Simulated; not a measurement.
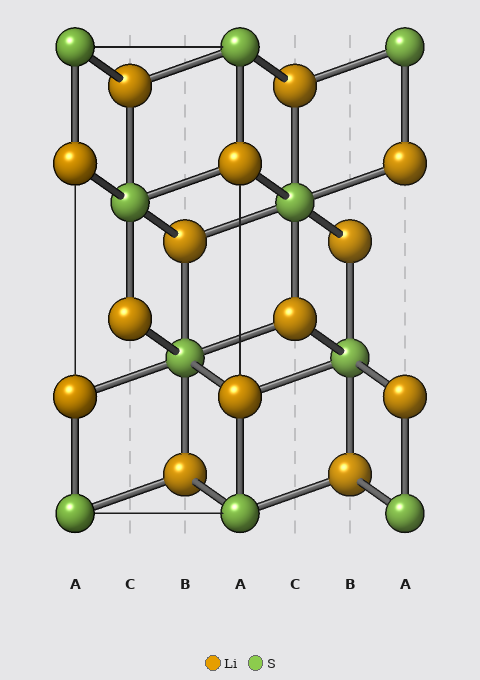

The picture looks along a close-packed row of the hexagonal mesh; [111] points upwards. The dashed lines mark the three columns A (0, 0), B (1/3, 2/3) and C (2/3, 1/3). The box is the hexagonal cell of the face-centred cubic lattice. The sequence starts with the first layer at or above the cell's origin.

Li2S (space group Fm-3m, No. 225). Coordinates: the geometry relaxed with DFT PBE, scalar-relativistic, plane waves, PAW.

**Read off the stacking sequence over one period.**

S(A) – Li(B) – Li(A) – S(B) – Li(C) – Li(B) – S(C) – Li(A) – Li(C) (nine layers in 9.89 Å).

**How are the S layers alone stacked?**

S layers alone: ABC, the cubic close-packed type.

**Which positions between or in the S layers do the other atoms fill?**

Li: six tetrahedral sites (per hexagonal cell).

Time and hardware: a run of the PBE cell relaxation behind this (3 atoms in its input) needed 1.1 s of wall time on 2 threads of Intel Xeon Platinum 8488C (Sapphire Rapids), with a peak memory of 0.34 GiB. The host was shared, so the time is rough. The program was a development build.
